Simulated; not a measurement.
Al3VGa12N16 (cell charge +1, with a compensating background) (cell with a defect)

Input file:

```
crystal:
  lattice:
    - [-5.189705928, 0.0, -5.5320303147]
    - [-5.1974839524, 0.0, 5.5322870759]
    - [5.1935949402, 6.3908402029, -0.0001283806]
  atoms:
    - { symbol: V, position: [0.2879539114, 0.9572367883, 0.25], spin: 3.0 }
    - { symbol: Al, position: [0.5463403541, 0.2101562246, 0.7542814757] }
    - { symbol: Al, position: [0.7905262783, 0.4582650372, 0.25] }
    - { symbol: Al, position: [0.0420588785, 0.7058747489, 0.7457185243] }
    - { symbol: Ga, position: [0.2052999186, 0.5399892354, 0.25] }
    - { symbol: Ga, position: [0.4584384086, 0.7937676578, 0.7501929966] }
    - { symbol: Ga, position: [0.7094129018, 0.0417003257, 0.25] }
    - { symbol: Ga, position: [0.958245412, 0.2935746612, 0.7498070034] }
    - { symbol: Ga, position: [0.8323078862, 0.6639799445, 0.0001613344] }
    - { symbol: Ga, position: [0.0821465518, 0.9138186101, 0.4998386656] }
    - { symbol: Ga, position: [0.3318762198, 0.1665995729, -0.0031993909] }
    - { symbol: Ga, position: [0.5850756107, 0.4197989638, 0.5031993909] }
    - { symbol: Ga, position: [0.9157693958, 0.0861815305, 0.000142331] }
    - { symbol: Ga, position: [0.1656270649, 0.3360391996, 0.499857669] }
    - { symbol: Ga, position: [0.4180404969, 0.5820474666, -0.0028094815] }
    - { symbol: Ga, position: [0.6708499784, 0.8348569481, 0.5028094815] }
    - { symbol: "N", position: [0.39282299, 0.735606639, 0.25] }
    - { symbol: "N", position: [0.6457877957, 0.9853375792, 0.7499614562] }
    - { symbol: "N", position: [0.8944358298, 0.2356163036, 0.25] }
    - { symbol: "N", position: [0.1458263395, 0.485376123, 0.7500385438] }
    - { symbol: "N", position: [0.0302755411, 0.8530643044, -0.0021588161] }
    - { symbol: "N", position: [0.2824343572, 0.1052231205, 0.5021588161] }
    - { symbol: "N", position: [0.5286891824, 0.3542464597, 0.0008528441] }
    - { symbol: "N", position: [0.7778363383, 0.6033936156, 0.4991471559] }
    - { symbol: "N", position: [0.1060642974, 0.2728781758, -0.0005152464] }
    - { symbol: "N", position: [0.3565795438, 0.5233934222, 0.5005152464] }
    - { symbol: "N", position: [0.6071107123, 0.7735301877, -7.71383e-05] }
    - { symbol: "N", position: [0.8571878506, 0.023607326, 0.5000771383] }
    - { symbol: "N", position: [0.9751105966, 0.6427390239, 0.25] }
    - { symbol: "N", position: [0.2258733051, 0.8930500964, 0.74962488] }
    - { symbol: "N", position: [0.4725456067, 0.1404274711, 0.25] }
    - { symbol: "N", position: [0.7262484251, 0.3934252164, 0.75037512] }
  host:
    lattice:
      - [5.1935949402, 0.0, -0.0001283806]
      - [0.0, 3.1954201014, 0.0]
      - [-0.0038890122, 0.0, 5.5321586953]
    atoms:
      - { symbol: Al, position: [0.0005224614, 0.5, 0.6673119596] }
      - { symbol: Ga, position: [0.4991303626, 0.5, 0.3351907156] }
      - { symbol: Ga, position: [0.4991927328, 0.0, 0.8312983425] }
      - { symbol: Ga, position: [0.9998066575, 0.0, 0.1662298079] }
      - { symbol: "N", position: [0.1193080174, 0.5, 0.3411965517] }
      - { symbol: "N", position: [0.1169919226, 0.0, 0.8253068741] }
      - { symbol: "N", position: [0.6201889506, 0.0, 0.1661594755] }
      - { symbol: "N", position: [0.632458905, 0.5, 0.6673072731] }
total_charge: 1
basis:
  ecutwfc: 420
  xc_grid: 2
kpoints:
  mp_grid: { grid: [2, 2, 2], shift: [0.5, 0.5, 0.5] }
hamiltonian:
  xc: pbe
scf:
  occupations: { method: gaussian, width: 0.01 }
output:
  forces: true
  stress: false
  eigenvalues: true
  populations: true
  charged_corrections:
    defect_position: [0.29108279, 0.95839475, 0.25]
    epsilon: [[11.0354, 0.0, -0.0101], [0.0, 9.861, 0.0], [-0.0101, 0.0, 9.8862]]
  write_density: true
  write_potential: true
  elf: true
  volumetric_format: npy
magnetization:
  spin_polarized: true
relax:
  adjacent_minimum: "off"
  f_tol: 0.025
  max_steps: 45
```

Run with:

```sh
dft run input.yaml --threads 4 --pin off --max-ram 10240MiB --backend cpu --events-out ev --progress --plain --runs-dir out
```

Spin-polarised.

The calculation used an electronic-structure code, DFT PBE, scalar-relativistic, plane waves, PAW.

What will maps of the valence pseudo-density, electron localisation function and spin density show?

Al–N (1.91 Å): ρ at the midpoint is about 0.67 e/Å³; the ELF peaks at about 0.90 between the atoms: a polar covalent bond.
V–N (1.91 Å): ρ is about 0.9 e/Å³ halfway; the ELF peaks at about 0.85 in the valence shell of N, 0.6 Å from its nucleus, and is about 0.35 at the midpoint.
Ga–N (1.96 Å): the density is about 0.73 e/Å³ at the midpoint; the ELF peaks at about 0.85 in the valence shell of N, 0.7 Å from its nucleus, and is about 0.45 at the midpoint.
Ga–N (1.99 Å): ρ is about 0.68 e/Å³ halfway; the ELF peaks at about 0.85 in the valence shell of N, 0.7 Å from its nucleus, and is about 0.45 at the midpoint.
The spin density sits on V: +0.7 μB in one cell of 32 atoms: a single local moment. The cell of the calculation (32 atoms) carries 1.0 μB of net spin moment.

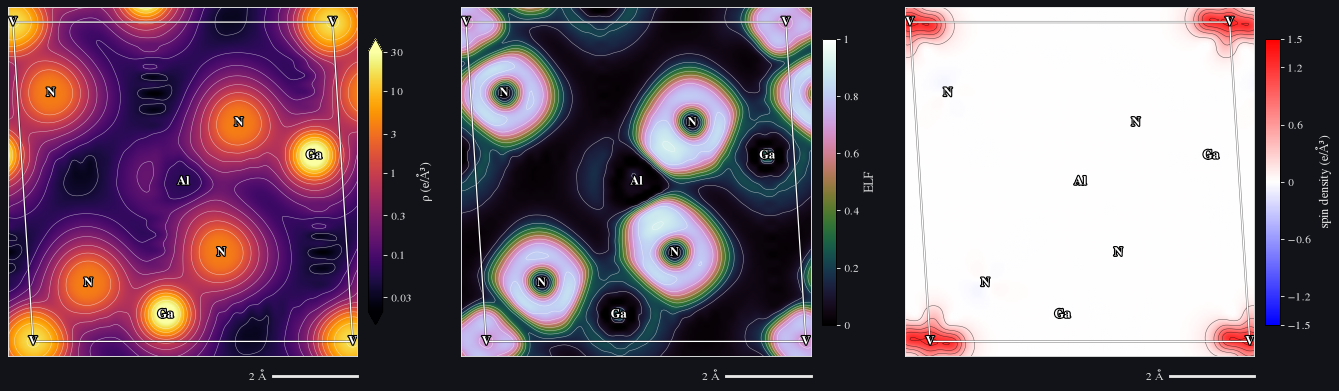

Computed valence pseudo-density, electron localisation function and spin density on the (001) plane of the calculation cell, in this order. 

In a PAW calculation such maps are meaningful between the atoms, not at the nuclei.

The PBE relaxation behind this (32 atoms in its input) needed 39 s of wall time on 4 threads of Arm Neoverse V2, with a peak memory of 1.5 GiB. The machine was shared, and the program was a development build.
